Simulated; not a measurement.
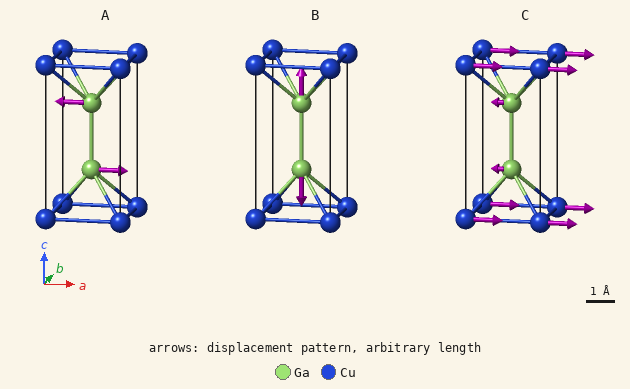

Modes of solid Ga$_{2}$Cu at 0.98 times its rest volume, space group P4/mmm (No. 123), at the zone centre (one member of each degenerate set). Displacements are drawn as purple arrows; their common scale and sign are arbitrary. Style: ball-and-stick. Shown: the cell of the calculation, slightly off an axis.

The calculation used DFT LDA, scalar-relativistic, plane waves, PAW.

The frequencies depend somewhat on the k-mesh and the smearing.

Which are infrared-active and which Raman-active?

A is E_g, Raman-active by symmetry (77 cm⁻¹). B is A₁g, Raman-active by symmetry (256 cm⁻¹). C is E_u, infrared-active by symmetry (159 cm⁻¹). The crystal has a centre of inversion, so no mode is both. In a metal the free carriers screen the infrared response.

Cost: the LDA phonon run behind this took 4.8 min of wall time on one thread of Arm Neoverse V1, with a peak memory of 1.8 GiB. The host was shared with other jobs. The program was a development build.
